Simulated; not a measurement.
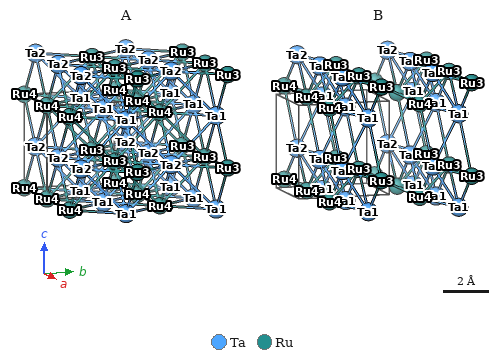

Two geometries of a crystal of TaRu (set up in P-1), drawn at one scale. One is the start of a relaxation, the other its converged end. The picture is a ball-and-stick view of the cell of the calculation, repeated 3 × 2 × 2 with one cell outlined, seen slightly off an axis.

All numbers below come from DFT PBEsol, scalar-relativistic, plane waves, PAW. Settings: plane-wave cutoff 420 eV; k-point mesh 10 × 8 × 8; occupations gaussian; smearing width 0.15 eV; no spin polarisation; cell and atoms relaxed; force threshold 0.01 eV/Å; at most 80 steps.

Which of the two is the end point?

Answer. Structure A is the relaxed one. Case: a zone-boundary wave of random shape, sigma 0.25 Å; relaxed back. The energy falls by 15.999 eV per cell of the calculation in 7 accepted moves (8 points after the start). The largest force component goes from 23 to 0.00091 eV/Å. Pressure: 134.72 GPa at the start and −0.07 GPa at the end. The SCF was repeated once at an unchanged geometry on a basis and grid sized afresh for the cell, which shifted the energy by less than 0.05 meV per cell of the calculation at most. The largest moves relative to the cell, 0.60 Å, are those of Ru3 and Ru4. Ru4 goes along [−3 −2 −3]. Largest moves by element: Ru 0.60 Å, Ta 0.51 Å. Cell: a 3.387 → 3.397 Å (+0.3 %), b = c 4.276 → 4.271 Å (−0.1 %). Volume +0.1 %. Near-neighbour distances that change, for instance: Ru3–Ru4 4.063 → 3.020 Å, Ta1–Ta2 3.919 → 3.020 Å, Ru3–Ru4 (another image) 2.162 → 3.020 Å, Ta1–Ta2 (another image) 2.241 → 3.020 Å. New near contacts form, among them: Ta1–Ru3 (3.43 → 2.73 Å), Ta1–Ru4 (3.49 → 2.73 Å), Ta1–Ta2 (3.65 → 3.02 Å), Ta1–Ta2 (3.92 → 3.02 Å). The space group (tolerance 0.01 Å) goes from P-1 (No. 2) to P4/mmm (No. 123).

A run of the PBEsol cell relaxation behind this (4 atoms in its input) needed 5.9 min (wall time) on one thread of Arm Neoverse V1, with a peak memory of 0.73 GiB. Launch command: `dft run input.yaml --threads 1 --pin off --max-ram 2560MiB --backend cpu --events-out ev --progress --plain --runs-dir out`. The host was shared with other jobs. The program was a development build.
